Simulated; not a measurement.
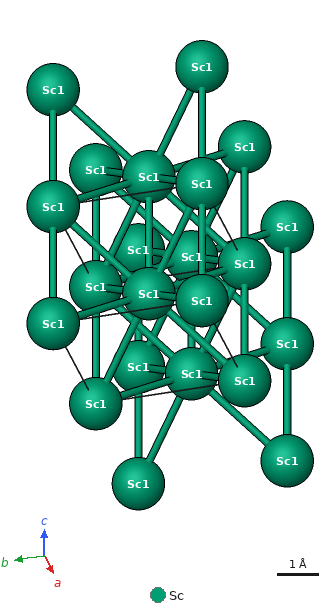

This is a symmetric starting cell of Sc. Style: ball-and-stick. Shown: the conventional cell (2 times the calculation's cell), repeated 2 × 1 × 2 with one cell outlined, from a free direction. Lengths and directions refer to the drawn axes.

Method: DFT PBEsol, scalar-relativistic, plane waves, PAW. Settings: plane-wave cutoff 420 eV; k-point mesh 14 × 14 × 14; occupations gaussian; smearing width 0.1 eV; no spin polarisation.

Change: The cell is strained by +5.3 % along c, +4.3 % along b, −4.2 % along a (volume +5.2 %), the atoms keeping their fractional coordinates. No relaxation follows. The starting cell wasn't computed here and needn't be at equilibrium, so the pressure needn't be due to the change alone.

Input
```yaml
crystal:
  lattice:
    - [-1.8368170599, 1.9999520747, 1.8086016069]
    - [1.8368170599, -1.9999520747, 1.8086016069]
    - [1.8368170599, 1.9999520747, -1.8086016069]
  atoms:
    - { symbol: Sc, position: [0.0, 0.0, 0.0] }
basis:
  ecutwfc: 420
kpoints:
  mp_grid: { grid: [14, 14, 14] }
hamiltonian:
  xc: pbesol
scf:
  occupations: { method: gaussian, width: 0.1 }
output:
  forces: true
  stress: true
  eigenvalues: true
  populations: true
```

Run as
```bash
dft run input.yaml --threads 1 --pin off --max-ram 1331MiB --backend cpu --events-out ev --progress --plain --runs-dir out
```

> What is the effect?

The pressure is −5.1 GPa (not all of it need come from the change, since the unchanged cell can be under pressure at this level too). The principal stresses (compression positive) are −4.1 GPa along b, −5.5 GPa along c, −5.7 GPa along a. All forces vanish by symmetry. Near-neighbour distances before and after: Sc–Sc 3.435 → 3.617 Å, Sc–Sc 3.834 → 3.674 Å, Sc–Sc 3.210 → 3.263 Å. The space group (tolerance 0.01 Å) goes from I4/mmm (No. 139) to Immm (No. 71).

Drawn alike, the variant:

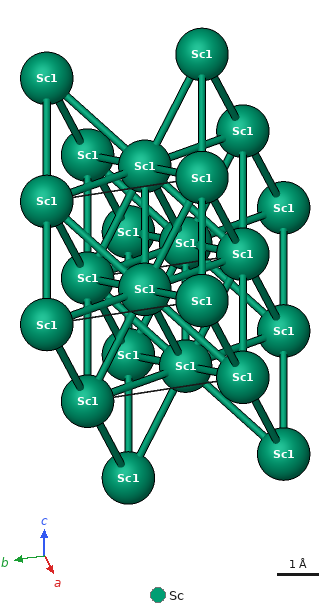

The PBEsol single point behind this took 17 s of wall time on one thread (processor not recorded). The program was a development build.
